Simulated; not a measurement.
## Run report: CaIrO₃, single-point calculation (part 2 of 2)

CaIrO₃ (10 atoms in the cell); DFT LDA+U, scalar-relativistic, plane waves, PAW, Ueff = 4 eV on Ir atom 3 d; Ueff = 4 eV on Ir atom 4 d, spin-polarised; cutoff 420 eV, 6×6×3 k-mesh, Gaussian smearing of 0.05 eV, collinear spins. The structure derives from an entry of the Crystallography Open Database. It belongs to a series of runs on one base structure; here: natural orbitals of the symmetric run, filled by rank.

Geometry of the input (Å; fractional positions):
```
1.5681  -4.9410  0.0000
1.5681  4.9410  0.0000
0.0000  0.0000  7.2987
Ca 0.7497  0.2503  0.7500
Ca 0.2503  0.7497  0.2500
Ir 0.0000  0.0000  0.5000
Ir 0.0000  0.0000  0.0000
O  0.0745  0.9255  0.7500
O  0.9255  0.0745  0.2500
O  0.3733  0.6267  0.5503
O  0.6267  0.3733  0.0503
O  0.6267  0.3733  0.4497
O  0.3733  0.6267  0.9497
```

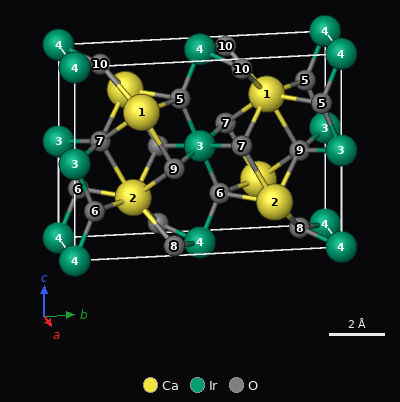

Figure 1. The input geometry (ball-and-stick view of the cell 2 times as large as that of the calculation, set on its symmetry axes, seen slightly off an axis; atoms are numbered from 1 in the order of the input). An atom can appear more than once, as a periodic image.

```
SCF converged after 26 iterations
Magnetization: 0.0000 μB (45.0000 up, 45.0000 down)
Absolute magnetization: 1.5703 μB (∫|ρ↑−ρ↓|, with the PAW one-centre terms)
Spin contamination: 0.8143 ħ² per cell (⟨S²⟩ above its minimum at these occupations)
Per-site moments (μB) at R_I (Å): [(2.6783332850218283e-9, 0.96346968751441), (2.6783331959562014e-9, 0.96346968751441), (0.41652476325748355, 0.8116196201215772), (-0.4165258226054977, 0.8116196201215773), (8.905618273404736e-7, 0.8116196201215772), (8.905618274293316e-7, 0.8116196201215773), (0.05296643587514115, 0.8413746302017604), (-0.05296671237531703, 0.8413746302017604), (0.052966435875141146, 0.8413746302017604), (-0.052966712375317, 0.8413746302017604)]
Free energy (F): -30200.775914 eV
Harris-Foulkes:  -30200.775914 eV  (|F-HF|=1.60e-10)
Internal energy: -30200.775914 eV  (E = F + TS)
E sigma→0 (E₀):  -30200.775914 eV
Fermi energy:    12.159857 eV
--- Per-component energies (eV) ---
  E_band       = -667.705141
  E_kinetic    = 2845.761031
  E_local      = -6413.768308  (includes V_loc(G=0)·N_el)
  E_nonlocal   = 594.379521
  E_hartree    = 2324.178489
  E_xc         = -1236.944612
  E_vxc        = -1497.507235  (∫ρ·V_xc dr)
  E_hubbard    = 5.293547  (on-site DFT+U / exact-exchange correction)
  E_vhub       = -17.844821  (the Hubbard potential's part of the band-sum identity)
  E_paw        = -20420.621787  (= ΣΔE_a)
  E_vpaw       = -827.096941  (= ΣTr[D̂ρ^β])
  E_aug_tail   = 0.015206  (compensation charges beyond the density's cutoff)
  E_ewald      = -7901.040065
  E_core_change = 1.971065  (= ΣΔE_core)
  E_smearing   = -0.000000  (= −TS)
  E_closure    = 0.000000  (closes the sum)
  Σ components = -30200.775914   (vs F -30200.775914, Δ=0.00e0)
--- Specified on-site occupations, and those of the state reported ---
  electrons in the specified blocks: 9.9000 specified, 14.2160 found
  site 3 (l=d) ↑: largest change of an orbital's occupation 0.9654; electrons 0.1000 specified, 3.2604 found; spectral distance 1.5366
  site 2 (l=d) ↓: largest change of an orbital's occupation 0.9654; electrons 0.1000 specified, 3.2604 found; spectral distance 1.5366
  site 2 (l=d) ↑: largest change of an orbital's occupation 0.5280; electrons 4.8500 specified, 3.8475 found; spectral distance 0.7316
  site 3 (l=d) ↓: largest change of an orbital's occupation 0.5280; electrons 4.8500 specified, 3.8475 found; spectral distance 0.7316
--- Forces (eV/Å), atoms counted from 1 ---
  atom   1  Ca     0.00000000    -0.14380417    -0.00000866
  atom   2  Ca     0.00000000     0.14380417     0.00000866
  atom   3  Ir     0.00000000     0.00000000     0.00000000
  atom   4  Ir     0.00000000     0.00000000     0.00000000
  atom   5  O      0.00000000    -0.19426972    -0.00000457
  atom   6  O      0.00000000     0.19426972     0.00000457
  atom   7  O      0.00000000     0.00461233    -0.09851794
  atom   8  O      0.00000000    -0.00461548    -0.09851645
  atom   9  O      0.00000000    -0.00461233     0.09851794
  atom  10  O      0.00000000     0.00461548     0.09851645
  max |Σ_I F_I| component: 1.39e-17 eV/Å
--- Stress (GPa, compression-positive) ---
       -4.975377       0.000000       0.000000
        0.000000      -7.122131      -0.000021
        0.000000      -0.000021      -9.124153
  P = ⅓ Tr σ = -7.0739 GPa (-70.739 kbar)
--- Band table (eV; the first three rows and the last of 68) ---
  k-point 0 ↑: bands = ["-80.7474", "-80.4390", "-37.8242", "-37.7861", "-37.3606", "-37.3198", "-37.0679", "-36.9033", "-26.4784", "-26.4628", "-8.3950", "-8.2652", "-8.2082", "-7.7365", "-7.5096", "-7.4898", "-7.0051", "-5.7187", "-5.6296", "-5.6087", "-4.9223", "-4.7065", "3.9894", "4.2623", "4.7491", "5.2122", "5.6266", "5.7939", "6.7051", "7.3153", "7.3665", "8.1453", "8.2839", "8.4746", "8.7593", "9.2380", "9.5469", "9.8269", "9.9962", "10.1753", "10.1851", "10.3170", "10.4646", "11.5379", "11.7553", "12.6842", "15.0971", "15.6014", "15.9979", "16.2129", "16.6000", "16.6028", "17.3325", "17.8725", "18.0945", "18.6105", "19.1637", "19.3643", "19.8647", "19.9035"]
  k-point 1 ↑: bands = ["-80.7474", "-80.4390", "-37.8243", "-37.7859", "-37.3606", "-37.3200", "-37.0680", "-36.9033", "-26.4745", "-26.4667", "-8.2748", "-8.2464", "-8.2169", "-7.9702", "-7.5046", "-7.4948", "-6.6980", "-6.1225", "-5.6081", "-5.4674", "-4.8785", "-4.7509", "4.3713", "4.5825", "4.6703", "5.4166", "5.6270", "5.7939", "6.2568", "6.4075", "6.7995", "8.2309", "8.6239", "9.0225", "9.1510", "9.2641", "9.3447", "9.5120", "9.9589", "10.0587", "10.3226", "10.3955", "10.6901", "11.6855", "11.8947", "12.4066", "15.2288", "15.6593", "15.8538", "15.9316", "16.7488", "16.9709", "17.5180", "17.9052", "17.9880", "18.6457", "18.7609", "19.4336", "19.6109", "19.6684"]
  k-point 2 ↑: bands = ["-80.7463", "-80.4380", "-37.8512", "-37.7842", "-37.3882", "-37.3179", "-37.0638", "-36.8992", "-26.4570", "-26.4437", "-8.2691", "-8.2224", "-8.1315", "-7.8125", "-7.7943", "-7.7151", "-6.5688", "-5.7403", "-5.5504", "-5.4836", "-5.0581", "-4.8966", "4.0477", "4.7720", "5.2294", "5.3495", "5.6804", "6.0255", "6.1652", "7.3312", "7.4688", "7.4977", "7.8022", "8.2554", "8.6329", "8.9235", "9.0564", "9.3158", "9.8291", "10.0147", "10.7449", "10.8995", "11.0611", "11.2568", "11.4495", "12.7205", "15.0872", "15.3035", "15.5782", "16.3736", "17.2146", "17.5620", "17.7491", "18.2355", "18.5825", "18.6788", "19.2245", "19.3601", "19.4358", "19.5328"]
  k-point 33 ↓: bands = ["-80.7474", "-80.4389", "-37.8243", "-37.7859", "-37.3606", "-37.3199", "-37.0682", "-36.9035", "-26.4733", "-26.4694", "-8.5331", "-8.3078", "-8.1314", "-7.8914", "-7.5046", "-7.4959", "-6.0500", "-6.0010", "-5.8679", "-5.7025", "-5.0264", "-4.7498", "4.6572", "4.8503", "5.1119", "5.3439", "5.7110", "5.8965", "6.2570", "6.3168", "6.8617", "8.3678", "8.4342", "8.8724", "8.8964", "8.9338", "9.0350", "9.1583", "9.6554", "9.8167", "9.9627", "10.1602", "10.5715", "11.7591", "11.9515", "12.3599", "15.2212", "16.0325", "16.1441", "16.2486", "16.6691", "17.0582", "18.3037", "18.3743", "18.7643", "18.8184", "19.5158", "19.6146", "19.6584", "19.7330"]
Occupation matrices written to [file]
--- Löwdin populations: 10 sites ---
  site symbol       q [e]    m [muB]
     0     Ca      8.3287     0.0000
     1     Ca      8.3287     0.0000
     2     Ir     15.6578     0.5895
     3     Ir     15.6578    -0.5895
     4      O      6.8198     0.0000
     5      O      6.8198     0.0000
     6      O      6.8933     0.0667
     7      O      6.8933    -0.0667
     8      O      6.8933     0.0667
     9      O      6.8933    -0.0667
  spilling = 0.009047 (of n_electrons = 90.000000)
--- Occupation matrices: 2 shells (run DFT+U table (all-electron-ortho-atomic); ε = 1.37e-3) ---
  Ir2 d_5D: site group C2h (2/m)
  Ir2 d_5D up     Tr n = 3.8475  λ = 0.442 0.464 0.974 0.981 0.987  [xy 0.92 Bg(1.00) | z2 0.71 Ag(1.00) | xz 0.92 Bg(1.00) | x2-y2 0.47 Ag(1.00) | x2-y2 0.50 Ag(1.00)]
  Ir2 d_5D dn     Tr n = 3.2604  λ = 0.417 0.432 0.447 0.979 0.985  [xy 0.63 Bg(1.00) | xz 0.63 Bg(1.00) | z2 0.71 Ag(1.00) | yz 0.50 Ag(1.00) | x2-y2 0.58 Ag(1.00)]
  specified occupation → Ir2 d_5D up: matrix, ‖Δ‖_F = 0.7316, Tr Δ = +1.0025, displaced = 0.5328, d_λ = 0.7316; orbital distance = 0.0000
  specified occupation → Ir2 d_5D dn: matrix, ‖Δ‖_F = 1.5366, Tr Δ = -3.1604, displaced = 1.5802, d_λ = 1.5366; orbital distance = 0.0000
  Ir3 d_5D: site group C2h (2/m)
  Ir3 d_5D up     Tr n = 3.2604  λ = 0.417 0.432 0.447 0.979 0.985  [xy 0.63 Bg(1.00) | xz 0.63 Bg(1.00) | z2 0.71 Ag(1.00) | yz 0.50 Ag(1.00) | x2-y2 0.58 Ag(1.00)]
  Ir3 d_5D dn     Tr n = 3.8475  λ = 0.442 0.464 0.974 0.981 0.987  [xy 0.92 Bg(1.00) | z2 0.71 Ag(1.00) | xz 0.92 Bg(1.00) | x2-y2 0.47 Ag(1.00) | x2-y2 0.50 Ag(1.00)]
  specified occupation → Ir3 d_5D up: matrix, ‖Δ‖_F = 1.5366, Tr Δ = -3.1604, displaced = 1.5802, d_λ = 1.5366; orbital distance = 0.0000
  specified occupation → Ir3 d_5D dn: matrix, ‖Δ‖_F = 0.7316, Tr Δ = +1.0025, displaced = 0.5328, d_λ = 0.7316; orbital distance = 0.0000
  Tr n, λ and their labels are of the run-group-symmetrised matrices; stabiliser: 8 of 16 elements of G0×{1,Θ} (closed), max defect 2.9e-6 at τ = 2.9e-4
```

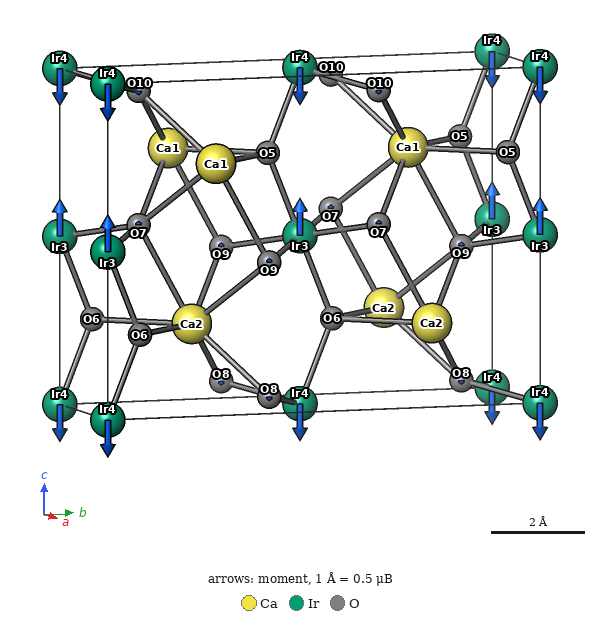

Figure 2. Magnetic moments of the sites as blue arrows (ball-and-stick view of the cell 2 times as large as that of the calculation, set on its symmetry axes, seen slightly off an axis; atoms are numbered from 1 in the order of the input); small moments hardly show. The run is collinear, so the axis drawn is arbitrary. Site moments: Ir4 (−0.42 μB); Ir3 (0.42 μB); O8, O10 (−0.05 μB); O7, O9 (0.05 μB). They are counted near the atoms and needn't add up to the moment of the cell.

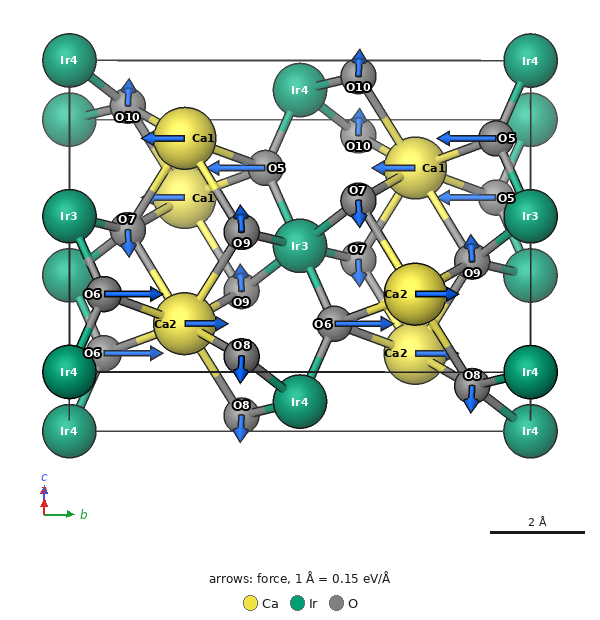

Figure 3. Forces on the atoms as blue arrows (ball-and-stick view of the cell 2 times as large as that of the calculation, set on its symmetry axes, seen at an oblique angle; atoms are numbered from 1 in the order of the input). The largest act on O5, O6 (0.19 eV/Å); Ca1, Ca2 (0.14 eV/Å); O7, O8, O9, O10 (0.10 eV/Å). The geometry is not a stationary point of this energy.

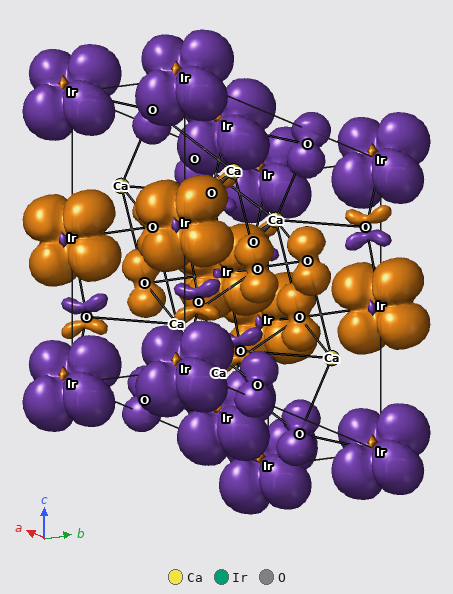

Figure 4. Isosurfaces of the spin density (up minus down) at +0.02 (orange) and −0.02 e/Å³ (purple), seen at an oblique angle. Sticks mark near contacts. The outline is the cell set on symmetry axes of the magnetic structure. The cell of the calculation (10 atoms) carries 0.0 μB net. Core electrons are frozen (PAW), so the fields are smoothed inside the atomic spheres.

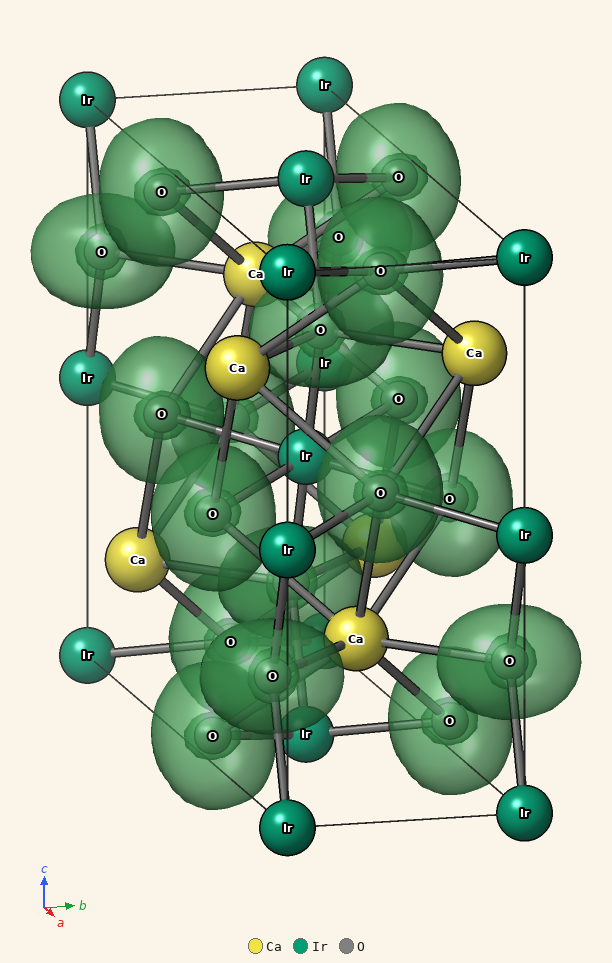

Figure 5. Isosurface of the ELF at 0.65 (green), seen slightly off an axis. Only the valence region is drawn (cores and ρ < 0.01 e/Å³ removed). Sticks mark near contacts. The outline is the cell set on symmetry axes of the magnetic structure. Values along the shortest contacts: Ir–O (1.97 Å): the ELF is about 0.20 at the midpoint.

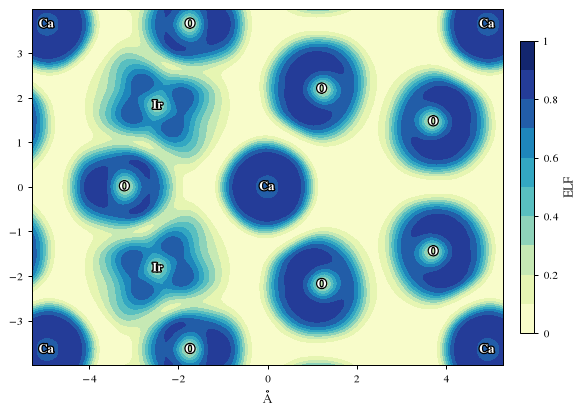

Figure 6. ELF on the (010) plane of the conventional cell of the magnetic structure. Ir–O (1.97 Å): the ELF is about 0.20 at the midpoint. Ca–O (2.51 Å): the ELF is about 0.05 at the midpoint, as expected for ionic bonding with no shared pair. The strong features right at Ca and Ir lie inside the PAW spheres (semicore, d or f shells) and say nothing about bonding.

Cost: the run behind this (10 atoms in its input) needed 13 s (wall time) on 8 threads of Arm Neoverse V1, with a peak memory of 0.94 GiB. Command: `dft run input.yaml --threads 8 --pin off --max-ram 12288MiB --backend cpu --events-out ev --progress --plain --runs-dir out`. The host was shared, so the time is rough. The program was a development build.
